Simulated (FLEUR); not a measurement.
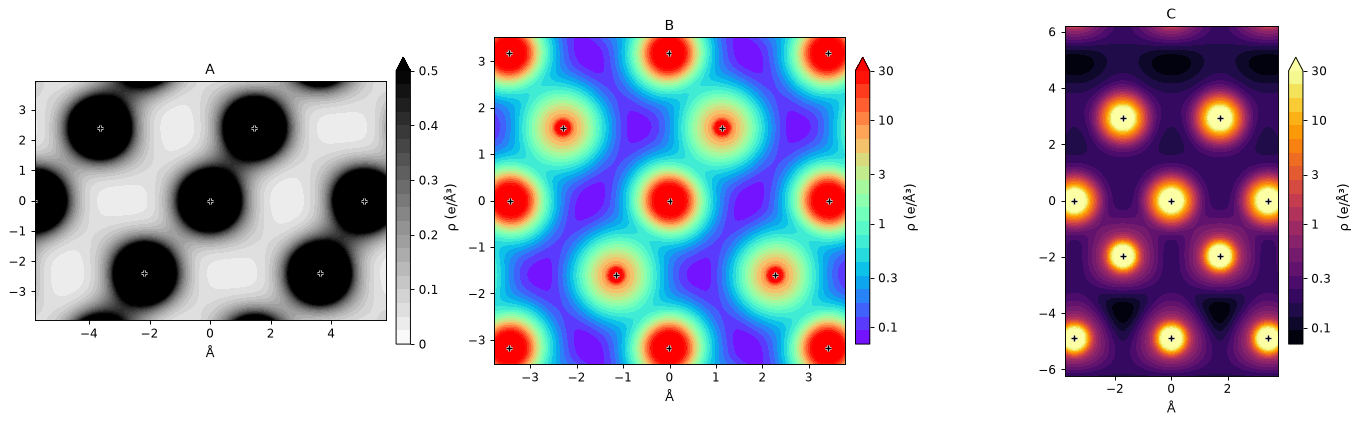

The electron density of 3 systems, each on a plane through atoms (crosses mark nuclei in the plane).

These are results of Kohn-Sham DFT of a periodic cell, PBEsol, all-electron (FLEUR), not measurements.

System 1: TaAs, the (100) plane of the conventional cell. Space group I4₁md; a cell that goes back to a database of computed crystals (as listed there, or changed since), not necessarily the ambient phase.

```
Ta As
1.0
     3.44363    0.00000    0.00000
     0.00000    3.44363    0.00000
     0.00000    0.00000   11.73588
Ta As
4 4
Cartesian
  0.0000 0.0000 2.9336
  1.7218 1.7218 8.8016
  1.7218 0.0000 11.7355
  0.0000 1.7218 5.8676
  0.0000 0.0000 9.7716
  1.7218 1.7218 3.9037
  0.0000 1.7218 0.9697
  1.7218 0.0000 6.8377
```

System 2: CuO, the (101̄) plane of the conventional cell. Space group Cc; not relaxed (largest force 0.8 eV/Å).

System 3: Sb, the (110) plane of the conventional cell. Space group R-3m.

```xyz
6
Lattice="4.1597 0.0000 0.0000 -2.0799 3.6024 0.0000 0.0000 0.0000 10.8849" Properties=species:S:1:pos:R:3 pbc="T T T"
Sb    2.0799    1.2008    1.0868
Sb    0.0000    2.4016    4.7151
Sb    0.0000    0.0000    8.3434
Sb    0.0000    0.0000    2.5415
Sb    2.0799    1.2008    6.1698
Sb    0.0000    2.4016    9.7982
```

Match each panel to its system.

Panel A is system 3, Sb: the plane holds Sb. Sb–Sb (2.81 Å): ρ is about 0.4 e/Å³ halfway. Panel B is system 2, CuO: the plane holds Cu and O. Cu–O (1.93 Å): ρ at the midpoint is about 0.67 e/Å³. Panel C is system 1, TaAs: the plane holds Ta and As. Ta–As (2.61 Å): the density is about 0.42 e/Å³ at the midpoint.

Cost: of two of the runs behind this (PBEsol single point; inputs of 2 to 4 atoms), the shorter took 78 s of wall time and the longer 9.1 min, on 1 to 4 threads or MPI ranks of Arm Neoverse V1 or Intel Xeon Platinum 8488C (Sapphire Rapids). Launch command of the longer: `inpgen -f crystal.txt -profile fastHighL; mpirun -n 4 fleur_MPI -pe_per_kpt 1`. The hosts were shared with other jobs, which can slow a run.
